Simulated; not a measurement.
## Geometry relaxation, with input and output: SnO₂ (part 3 of 3)

SnO₂ (slab, 12 atoms in the cell); DFT PBEsol, scalar-relativistic, plane waves, PAW, no spin polarisation; cutoff 420 eV, 8×6×1 k-mesh, Gaussian smearing of 0.05 eV. The structure derives from a Materials Project entry. The input holds or restrains some coordinates. It belongs to a series of runs on one base structure; here: clean slab, lower half held.

Geometry of the input (Å; fractional positions):
```
3.2120  0.0000  0.0000
0.0000  4.7701  0.0000
0.0000  0.0000  26.0012
O  0.5000  0.1937  0.3269
Sn 0.0000  0.0000  0.3624
O  0.5000  0.8063  0.3980
O  0.0000  0.3063  0.4186
Sn 0.5000  0.5000  0.4541
O  0.0000  0.6937  0.4897
O  0.5000  0.1937  0.5103
Sn 0.0000  0.0000  0.5459
O  0.5000  0.8063  0.5814
O  0.0000  0.3063  0.6020
Sn 0.5000  0.5000  0.6376
O  0.0000  0.6937  0.6731
```

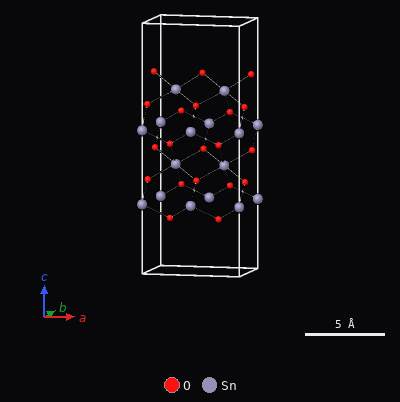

Fig. 1: The geometry at step 4 of the log (ball-and-stick view of the 2 × 1 repeat of the cell, with the vacuum cut short, seen slightly off an axis).

Output, continued:
```
  k-point 0: bands = ["-22.5048", "-22.2936", "-22.0292", "-21.8446", "-21.5757", "-21.5604", "-21.5516", "-21.5435", "-21.5422", "-21.5296", "-21.5245", "-21.4447", "-21.4352", "-21.4100", "-21.3778", "-21.3677", "-21.3421", "-21.3353", "-21.2934", "-21.2711", "-20.1793", "-19.6667", "-18.9598", "-18.2464", "-17.6138", "-17.3668", "-17.1927", "-16.9607", "-9.3175", "-8.2507", "-6.7825", "-5.3957", "-5.2919", "-4.9190", "-4.7303", "-4.4827", "-4.2383", "-4.0263", "-3.8036", "-3.7293", "-3.5827", "-2.8857", "-2.8131", "-2.7729", "-2.4520", "-2.3966", "-2.2835", "-2.2569", "-2.1731", "-2.1389", "-1.8459", "-1.6142", "-0.1951", "0.5626", "1.9509", "3.5212", "4.4742", "4.6714", "4.8500", "5.1844", "5.9830", "6.2961", "6.4000", "6.6951"]
  k-point 1: bands = ["-22.4747", "-22.2925", "-22.0642", "-21.8901", "-21.5737", "-21.5607", "-21.5508", "-21.5426", "-21.5425", "-21.5298", "-21.5293", "-21.4466", "-21.4445", "-21.4081", "-21.3781", "-21.3655", "-21.3420", "-21.3375", "-21.2932", "-21.2710", "-20.0800", "-19.5396", "-18.8170", "-18.4218", "-17.7842", "-17.3676", "-17.1782", "-17.0304", "-9.1255", "-8.0651", "-6.6682", "-5.8718", "-5.2028", "-5.0405", "-4.6869", "-4.5076", "-4.1792", "-4.0585", "-3.8140", "-3.7038", "-3.5825", "-3.1921", "-2.8188", "-2.7908", "-2.5585", "-2.3785", "-2.2559", "-2.2293", "-2.1784", "-2.1689", "-1.8596", "-1.6473", "0.1785", "0.7655", "2.0557", "3.4579", "4.5606", "4.7431", "4.9638", "5.2054", "6.0101", "6.2718", "6.3858", "6.7340"]
  k-point 2: bands = ["-22.3899", "-22.2831", "-22.1446", "-22.0059", "-21.5699", "-21.5615", "-21.5513", "-21.5432", "-21.5414", "-21.5333", "-21.5303", "-21.4600", "-21.4442", "-21.4038", "-21.3787", "-21.3605", "-21.3438", "-21.3416", "-21.2928", "-21.2708", "-19.7959", "-19.2032", "-18.8593", "-18.4285", "-18.1791", "-17.5294", "-17.1870", "-17.1063", "-8.5854", "-7.6107", "-6.7558", "-6.5079", "-5.2418", "-4.9544", "-4.6800", "-4.5865", "-4.2059", "-4.0844", "-3.9375", "-3.9012", "-3.6472", "-3.4243", "-2.8498", "-2.8133", "-2.6173", "-2.4682", "-2.2619", "-2.2539", "-2.1609", "-2.1222", "-1.8898", "-1.6852", "0.8224", "1.2080", "2.3288", "3.2078", "4.7454", "4.8692", "5.1387", "5.2993", "5.7747", "6.2524", "6.7618", "7.1458"]
  k-point 19: bands = ["-22.4351", "-22.4263", "-22.3119", "-22.1153", "-21.7990", "-21.7579", "-21.6356", "-21.5746", "-21.5400", "-21.5253", "-21.4474", "-21.4064", "-21.4012", "-21.3810", "-21.3686", "-21.3342", "-21.3261", "-21.3068", "-21.2989", "-21.1440", "-18.7572", "-18.7144", "-18.4389", "-18.1543", "-17.0584", "-17.0043", "-16.2490", "-16.2355", "-9.2059", "-9.1922", "-8.5118", "-8.3644", "-6.5701", "-6.5595", "-5.9821", "-5.7161", "-5.5734", "-5.4502", "-4.6169", "-4.3878", "-3.4602", "-3.1795", "-2.8694", "-2.7940", "-2.6665", "-2.5602", "-2.5208", "-2.4827", "-1.9552", "-1.8783", "-1.6991", "-1.6306", "1.9616", "2.9693", "3.6595", "3.7114", "5.0673", "5.4920", "6.5807", "6.8267", "8.4122", "8.4795", "8.5332", "8.7483"]
--- Relaxed structure (6 steps of the walk, 6 accepted, 0 SCFs on fresh bases) ---
  F+E_penalty+E_count = -28283.41505015 eV   max|allowed force component| = 8.204e-3 eV/Å
  atoms:
    - { symbol: O, position: [0.5, 0.19365292259999997, 0.3269077012] }
    - { symbol: Sn, position: [0.0, 0.0, 0.3624490355] }
    - { symbol: O, position: [0.5, 0.8063470773999999, 0.3979903698] }
    - { symbol: O, position: [0.0, 0.3063470774, 0.4186083441999999] }
    - { symbol: Sn, position: [0.5, 0.49999999999999994, 0.4541496785] }
    - { symbol: O, position: [0.0, 0.6936529226, 0.4896910128] }
    - { symbol: O, position: [0.5, 0.1947144516055246, 0.5107148964796883] }
    - { symbol: Sn, position: [0.0, -0.00011263878291942936, 0.5459978415100344] }
    - { symbol: O, position: [0.5, 0.7960628980494646, 0.5803516017542072] }
    - { symbol: O, position: [0.0, 0.278765725014782, 0.6057696296541842] }
    - { symbol: Sn, position: [0.5, 0.5126114177781462, 0.6386755971827736] }
    - { symbol: O, position: [0.0, 0.637283074424541, 0.6790697174560417] }
```

Trajectory as extended XYZ (Å, eV, eV/Å), 6 frames, from step=1 to step=6:
```
12
Lattice="3.2120 0.0000 0.0000 0.0000 4.7701 0.0000 0.0000 0.0000 26.0012" Properties=species:S:1:pos:R:3:forces:R:3 step=1 energy=-28283.13745
O     1.6060    0.9237    8.5000    0.0000  -1.3539   0.2166
Sn    0.0000    0.0000    9.4241    0.0000   2.2993  -0.4197
O     1.6060    3.8463   10.3482    0.0000  -0.7289  -0.0405
O     0.0000    1.4613   10.8843    0.0000   0.0583   0.1702
Sn    1.6060    2.3850   11.8084    0.0000  -0.3325   0.0291
O     0.0000    3.3088   12.7326    0.0000   0.0577  -0.0332
O     1.6060    0.9237   13.2687    0.0000   0.0577   0.0332
Sn    0.0000    0.0000   14.1928    0.0000  -0.3325  -0.0291
O     1.6060    3.8463   15.1169    0.0000   0.0583  -0.1702
O     0.0000    1.4613   15.6530    0.0000  -0.7289   0.0405
Sn    1.6060    2.3850   16.5771    0.0000   2.2993   0.4197
O     0.0000    3.3088   17.5012    0.0000  -1.3539  -0.2166
12
Lattice="3.2120 0.0000 0.0000 0.0000 4.7701 0.0000 0.0000 0.0000 26.0012" Properties=species:S:1:pos:R:3:forces:R:3 step=2 energy=-28283.37067
O     1.6060    0.9237    8.5000    0.0000  -1.3560   0.2169
Sn    0.0000    0.0000    9.4241    0.0000   2.3039  -0.4216
O     1.6060    3.8463   10.3482    0.0000  -0.7286  -0.0363
O     0.0000    1.4613   10.8843    0.0000   0.0557   0.1696
Sn    1.6060    2.3850   11.8084    0.0000  -0.3471   0.0212
O     0.0000    3.3088   12.7326    0.0000   0.1010  -0.0127
O     1.6060    0.9366   13.2767    0.0000   0.0613  -0.0765
Sn    0.0000    0.0031   14.1883    0.0000   0.3697   0.0198
O     1.6060    3.8687   15.0945    0.0000  -0.3398   0.2084
O     0.0000    1.4150   15.7152    0.0000  -0.3875  -0.2190
Sn    1.6060    2.4625   16.5839    0.0000   0.7360   0.5233
O     0.0000    3.1593   17.6262    0.0000  -0.4684  -0.3936
12
Lattice="3.2120 0.0000 0.0000 0.0000 4.7701 0.0000 0.0000 0.0000 26.0012" Properties=species:S:1:pos:R:3:forces:R:3 step=3 energy=-28283.41076
O     1.6060    0.9237    8.5000    0.0000  -1.3549   0.2165
Sn    0.0000    0.0000    9.4241    0.0000   2.3013  -0.4187
O     1.6060    3.8463   10.3482    0.0000  -0.7285  -0.0382
O     0.0000    1.4613   10.8843    0.0000   0.0605   0.1727
Sn    1.6060    2.3850   11.8084    0.0000  -0.3598   0.0528
O     0.0000    3.3088   12.7326    0.0000   0.1210   0.0057
O     1.6060    0.9374   13.2796    0.0000  -0.0913   0.0654
Sn    0.0000   -0.0030   14.1973    0.0000   0.2429   0.0478
O     1.6060    3.8257   15.1055    0.0000  -0.1467   0.0594
O     0.0000    1.3562   15.7488    0.0000  -0.1512  -0.1304
Sn    1.6060    2.4501   16.6153    0.0000   0.1019  -0.0750
O     0.0000    3.0548   17.6595    0.0000   0.0062   0.0408
12
Lattice="3.2120 0.0000 0.0000 0.0000 4.7701 0.0000 0.0000 0.0000 26.0012" Properties=species:S:1:pos:R:3:forces:R:3 step=4 energy=-28283.41421
O     1.6060    0.9237    8.5000    0.0000  -1.3530   0.2169
Sn    0.0000    0.0000    9.4241    0.0000   2.2954  -0.4189
O     1.6060    3.8463   10.3482    0.0000  -0.7276  -0.0437
O     0.0000    1.4613   10.8843    0.0000   0.0573   0.1787
Sn    1.6060    2.3850   11.8084    0.0000  -0.3674   0.1070
O     0.0000    3.3088   12.7326    0.0000   0.0841  -0.0214
O     1.6060    0.9262   13.2794    0.0000   0.0388  -0.0466
Sn    0.0000    0.0011   14.1961    0.0000  -0.0041  -0.0004
O     1.6060    3.8028   15.0924    0.0000   0.0045   0.0086
O     0.0000    1.3449   15.7376    0.0000   0.0180   0.0947
Sn    1.6060    2.4525   16.6094    0.0000  -0.0371  -0.0795
O     0.0000    3.0464   17.6589    0.0000  -0.0085   0.0044
12
Lattice="3.2120 0.0000 0.0000 0.0000 4.7701 0.0000 0.0000 0.0000 26.0012" Properties=species:S:1:pos:R:3:forces:R:3 step=5 energy=-28283.41490
O     1.6060    0.9237    8.5000    0.0000  -1.3534   0.2170
Sn    0.0000    0.0000    9.4241    0.0000   2.2962  -0.4193
O     1.6060    3.8463   10.3482    0.0000  -0.7277  -0.0430
O     0.0000    1.4613   10.8843    0.0000   0.0580   0.1782
Sn    1.6060    2.3850   11.8084    0.0000  -0.3563   0.0881
O     0.0000    3.3088   12.7326    0.0000   0.0848  -0.0228
O     1.6060    0.9273   13.2779    0.0000   0.0101   0.0046
Sn    0.0000    0.0002   14.1963    0.0000  -0.0197  -0.0073
O     1.6060    3.7985   15.0908    0.0000   0.0018  -0.0201
O     0.0000    1.3307   15.7486    0.0000  -0.0160  -0.0147
Sn    1.6060    2.4440   16.6037    0.0000   0.0050   0.0412
O     0.0000    3.0345   17.6560    0.0000   0.0174  -0.0018
12
Lattice="3.2120 0.0000 0.0000 0.0000 4.7701 0.0000 0.0000 0.0000 26.0012" Properties=species:S:1:pos:R:3:forces:R:3 step=6 energy=-28283.41505
O     1.6060    0.9237    8.5000    0.0000  -1.3532   0.2169
Sn    0.0000    0.0000    9.4241    0.0000   2.2960  -0.4196
O     1.6060    3.8463   10.3482    0.0000  -0.7277  -0.0428
O     0.0000    1.4613   10.8843    0.0000   0.0573   0.1787
Sn    1.6060    2.3850   11.8084    0.0000  -0.3569   0.0916
O     0.0000    3.3088   12.7326    0.0000   0.0872  -0.0275
O     1.6060    0.9288   13.2792    0.0000  -0.0012   0.0075
Sn    0.0000   -0.0005   14.1966    0.0000  -0.0003   0.0013
O     1.6060    3.7973   15.0899    0.0000  -0.0045  -0.0082
O     0.0000    1.3297   15.7508    0.0000  -0.0021   0.0028
Sn    1.6060    2.4452   16.6063    0.0000   0.0014   0.0058
O     0.0000    3.0399   17.6566    0.0000   0.0039  -0.0066
```

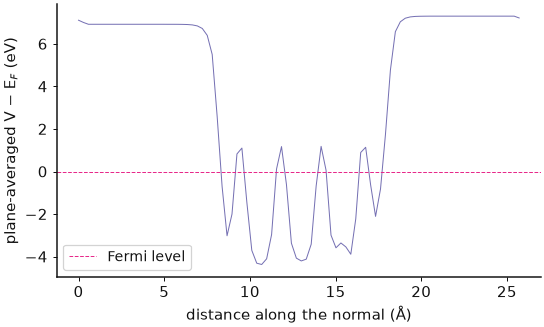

Fig. 2: Plane average of the electrostatic potential energy of an electron across the cell, from the Fermi level. The vacuum level lies 7.31 eV above the Fermi level on the upper side and 6.92 eV on the lower.

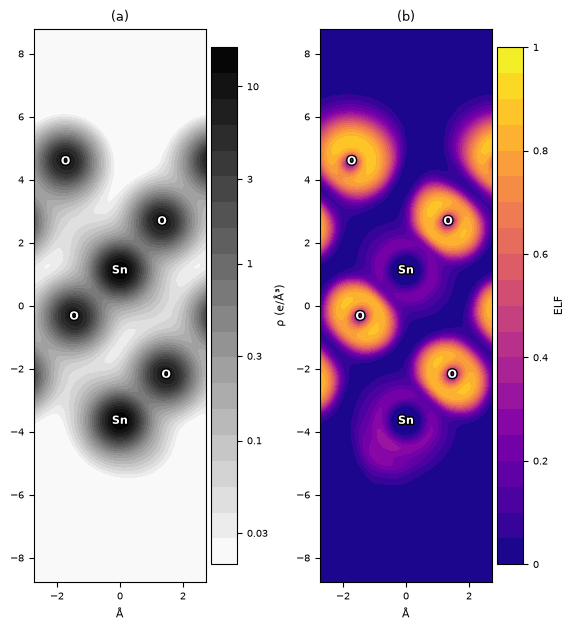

Fig. 3: (a) valence electron density; (b) electron localisation function on the (100) plane of the calculation cell, a cut from vacuum to vacuum. The section cuts through Sn and O sites. Sn–O (2.07 Å): the density is about 0.65 e/Å³ at the midpoint; the ELF is about 0.25 at the midpoint. The density dies away to nearly zero in the vacuum. The fields are those of the smooth PAW valence density.

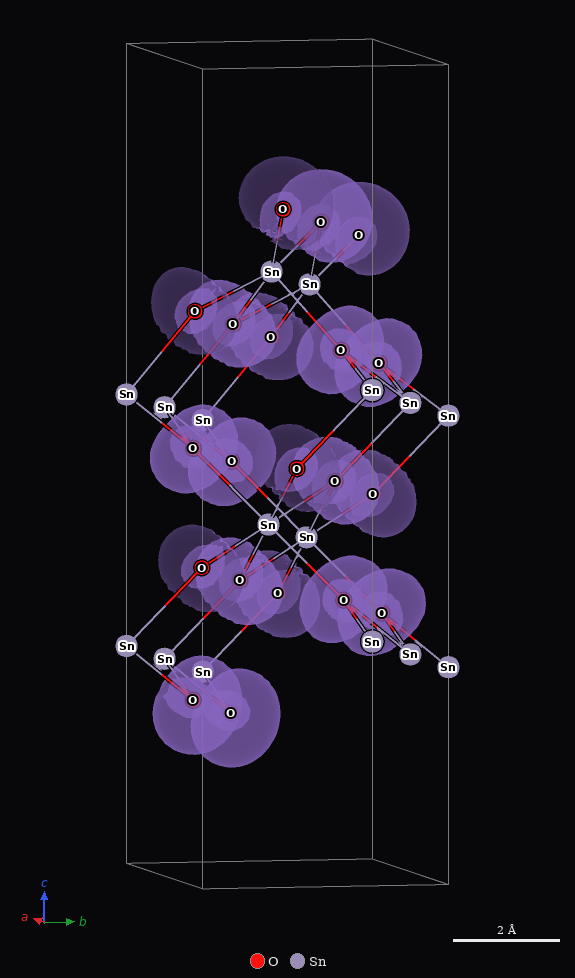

Fig. 4: Isosurface of the electron localisation function at 0.75 (purple), seen at an oblique angle. Only the valence region is drawn (cores and ρ < 0.01 e/Å³ removed). Sticks mark near contacts. Along the contacts the grid gives the following. Sn–O (2.01 Å): the ELF is about 0.30 at the midpoint. Sn–O (2.07 Å): the ELF is about 0.25 at the midpoint.

Cost: a run of the PBEsol relaxation behind this (12 atoms in its input) took 5.7 min on 2 threads of Intel Xeon at 2.5 GHz (Skylake/Cascade Lake), with a peak memory of 0.84 GiB. Command: `dft run input.yaml --threads 2 --pin off --max-ram 5120MiB --backend cpu --events-out ev --progress --plain --runs-dir out`. The host was shared, so the time is rough. The program was a development build.
